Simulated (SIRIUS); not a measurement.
# A series of single points on KCl

System: KCl (Fm-3m, 2 atoms in the cell).
Method: Kohn-Sham DFT of a periodic cell, PBEsol, dojo-sr-pbesol-0.4.1-standard, no spin polarisation (SIRIUS 7.12.0).

The 7 runs differ only in the geometry, by an even scaling of the cell at fixed fractional positions. The structure derives from an entry of the Crystallography Open Database.

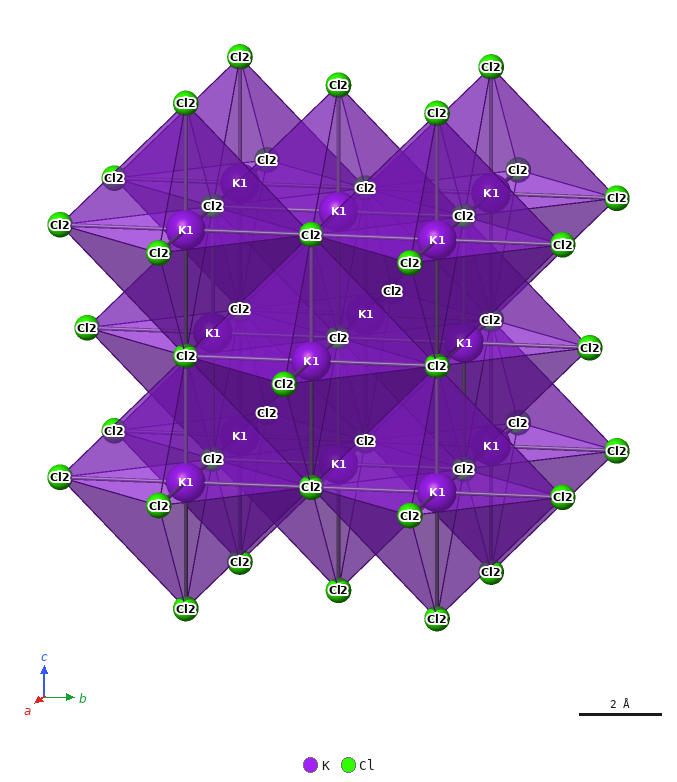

Figure 1. The structure of run 4 (polyhedral view of the cell 4 times as large as that of the calculation, set on its symmetry axes, seen slightly off an axis; polyhedra are completed across the faces of the cell; atoms are numbered from 1 in the order of the input). An atom can appear more than once, as a periodic image.

**Input of run 4**
```
{
  "control": {
    "processing_unit": "cpu",
    "verbosity": 2,
    "num_bands_to_print": 15,
    "print_forces": true,
    "print_stress": true
  },
  "parameters": {
    "electronic_structure_method": "pseudopotential",
    "xc_functionals": ["XC_GGA_X_PBE_SOL", "XC_GGA_C_PBE_SOL"],
    "gk_cutoff": 8.7,
    "pw_cutoff": 17.4,
    "ngridk": [7, 7, 7],
    "shiftk": [0, 0, 0],
    "smearing": "fermi_dirac",
    "smearing_width": 0.0018374661,
    "num_bands": 15,
    "num_mag_dims": 0,
    "num_dft_iter": 100,
    "energy_tol": 1e-08,
    "density_tol": 1e-06
  },
  "iterative_solver": {
    "type": "davidson",
    "min_tolerance": 1e-10
  },
  "mixer": {
    "type": "anderson",
    "beta": 0.7,
    "max_history": 8
  },
  "settings": {
    "tol_ne": 1e-10,
    "pseudo_grid_cutoff": 6.5
  },
  "unit_cell": {
    "lattice_vectors": [
      [0.0, 0.707106781187, 0.707106781187],
      [0.707106781187, 0.0, 0.707106781187],
      [0.707106781187, 0.707106781187, 0.0]
    ],
    "lattice_vectors_scale": 8.4088665497,
    "atom_coordinate_units": "lattice",
    "atom_types": ["K", "Cl"],
    "atom_files": {
      "K": "K.json",
      "Cl": "Cl.json"
    },
    "atoms": {
      "K": [
        [0.0, 0.0, 0.0]
      ],
      "Cl": [
        [0.5, 0.5, 0.5]
      ]
    }
  }
}
```

Command:
```bash
upf_to_json K.upf
upf_to_json Cl.upf
OMP_NUM_THREADS=1 sirius.scf --input=sirius.json --output=out.json --task=0
```

Lattice vectors (Å) and fractional positions of run 4:
```
   0.000000    3.146470    3.146470
   3.146470    0.000000    3.146470
   3.146470    3.146470    0.000000
K   0.000000  0.000000  0.000000
Cl  0.500000  0.500000  0.500000
```

Run 6 has the same physical settings and fractional positions; its lattice vectors (Å) are:
```
   0.000000    3.187876    3.187876
   3.187876    0.000000    3.187876
   3.187876    3.187876    0.000000
```

**Results, with one run withheld**

```tsv
run	volume per atom (Å³)	free energy per atom, from the lowest run given (meV)	pressure (GPa)	gap on the mesh (eV)
1	29.282	2.55	0.76	5.23
2	29.905	0.46	0.32	5.16
3	30.528	0.00	−0.08	5.09
4	31.151	0.97	−0.42	5.03
5	31.774	3.22	−0.73	4.97
6	32.397	?	?	?
7	33.020	10.96	−1.24	4.85
```

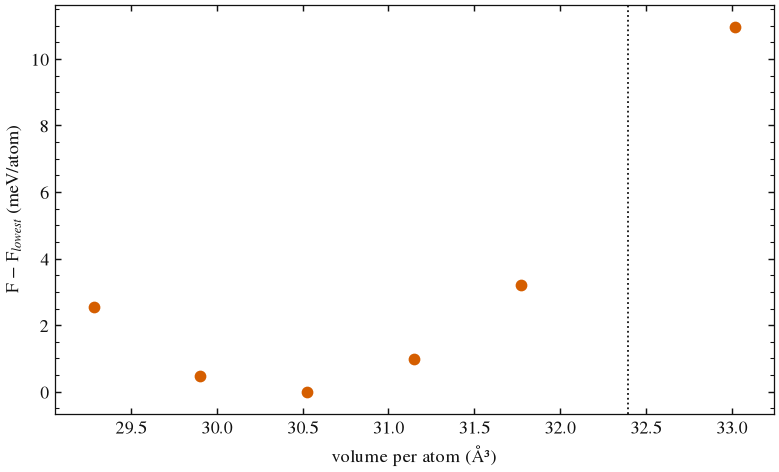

Figure 2. Free energy per atom of the runs given; the dotted line marks run 6.

What should run 6 give?

A cubic polynomial in V^(−2/3) (the Birch–Murnaghan form), fitted to the 6 runs given, misses them by under 0.01 meV per atom. With x = V^(−2/3) − 0.10155 Å⁻², it reads F = 0.42041 − 817 x + 3.6827e+05 x² + 1.7646e+06 x³ (meV per atom). At run 6 it gives 6.59 meV per atom, and the run itself gives 6.59. The slope of the fit gives a pressure −dF/dV of −1.00 GPa there, and the run prints −1.00 GPa. The fit has its minimum at 30.406 Å³ per atom, where V d²F/dV² gives 18.5 GPa: the bulk modulus at this level, since symmetry fixes the shape and the positions. The gap on the mesh goes, without turning, from 5.23 eV in run 1 to 4.85 eV in run 7; run 6 has 4.91 eV. These are gaps of this functional on this mesh, which can miss the band edges; they aren't the measured gap.

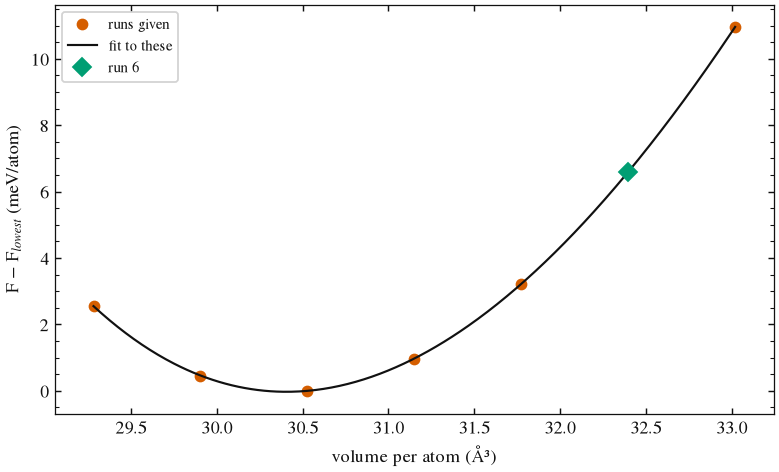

Figure 3. The fit and the withheld run.

**Some lines of the output (run 6)**
```
[...]
[find] band gap (eV)                  :       4.90641780
[find] Efermi                         :       0.14895624
[find] Total energy                   :     -46.49844325 (Ha),     -92.99688650 (Ry)
[find] Free energy (E-TS)             :     -46.49844325 (Ha),     -92.99688650 (Ry)
[find] band gap (eV)                  :       4.90649491
[find] Efermi                         :       0.14895890
[find] Total energy                   :     -46.49844325 (Ha),     -92.99688651 (Ry)
[find] Free energy (E-TS)             :     -46.49844325 (Ha),     -92.99688651 (Ry)
[find] band gap (eV)                  :       4.90653066
[find] Efermi                         :       0.14507883
[find] band gap (eV)                  :       4.90655395
[find] Efermi                         :       0.14508082
[find] band gap (eV)                  :       4.90656336
[find] Efermi                         :       0.14508159
```

Time and hardware: 7 timed runs behind this (PBEsol single point; inputs of 2 atoms) took 21 to 28 s of wall time each (median 27 s), on one thread of Intel Xeon 6975P-C (Granite Rapids). The hosts were shared with other jobs.
